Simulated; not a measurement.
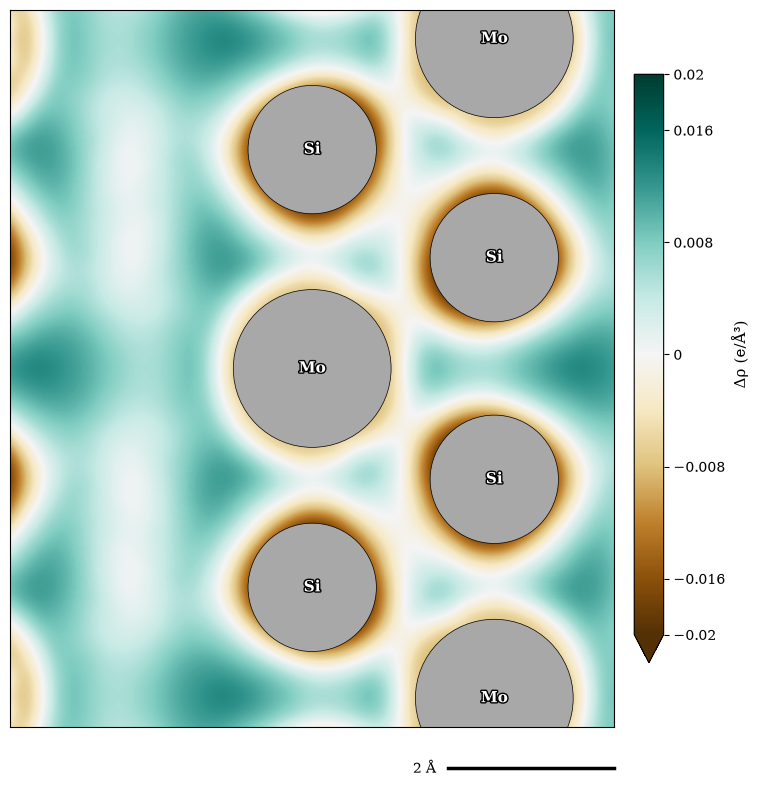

Si2Mo. Difference of the valence pseudo-densities of two functionals at the same geometry, on the (110) plane of the calculation cell: one of BLYP and REVPBE less the other.

Space group P6₂22; a cell that goes back to a database of computed crystals (as listed there, or changed since), not necessarily the ambient phase.

Both computed with an electronic-structure code (plane waves, PAW), on the same k-point mesh. Grey discs cover the atomic cores.

```
Mo Si
1.0
     4.58547    0.00000    0.00000
    -2.29274    3.97113    0.00000
     0.00000    0.00000    6.57976
Mo Si
3 6
Direct
  0.50000 0.50000 0.83333
  0.00000 0.50000 0.16667
  0.50000 0.00000 0.50000
  0.16387 0.32775 0.50000
  0.67225 0.83613 0.16667
  0.83613 0.16387 0.83333
  0.83613 0.67225 0.50000
  0.32775 0.16387 0.16667
  0.16387 0.83613 0.83333
```

Which was subtracted from which, and what does the map show?

Answer. It is REVPBE less BLYP. Against BLYP, REVPBE gives less density around Si (−0.006 e/Å³ on average at 0.9 Å from the nucleus) and more density in the space between the atoms (+0.009 e/Å³ on average).

Wall times with 9 atoms in the input: BLYP band structure, 13 s; revPBE band structure, 13 s. They ran on 4 threads of Arm Neoverse V2. This isn't a like-for-like benchmark. The hosts were shared, so the times are rough. The program was a development build.
